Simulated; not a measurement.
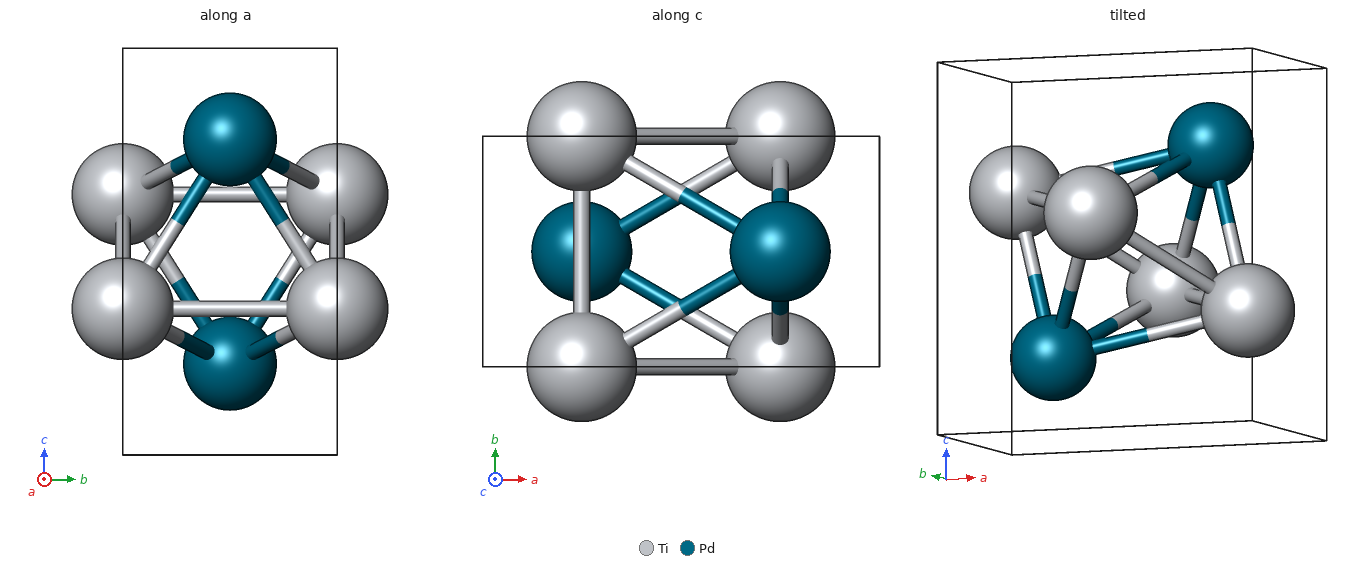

Shown here is a ball-and-stick view of the crystal, taken along the a axis, along the c axis and slightly off an axis. The edges of the conventional unit cell are marked.

Unit-cell dimensions: a = 4.56 Å, b = 2.65 Å, c = 5.04 Å, α = 90.00°, β = 90.00°, γ = 90.00°.

> Formula?

TiPd. The cell holds 2 Ti, 2 Pd, counting shared atoms by their share.

> Determine the space group.

Pmma (No. 51), with Ti on 2e and Pd on 2f.

Origin of the cell: a structure listed in the Materials Project. The cell was then strained or its atoms displaced on purpose. It was run through an electronic-structure code as a DFT input.

At this level of theory the cell isn't at rest (compressed, at 18 GPa and force components up to 2.9 eV/Å), so its distances can differ from those at equilibrium, the more so the softer the solid.

The PBE single point behind this (4 atoms in its input) took 89 s of wall time on one thread (processor not recorded). The program was a development build.
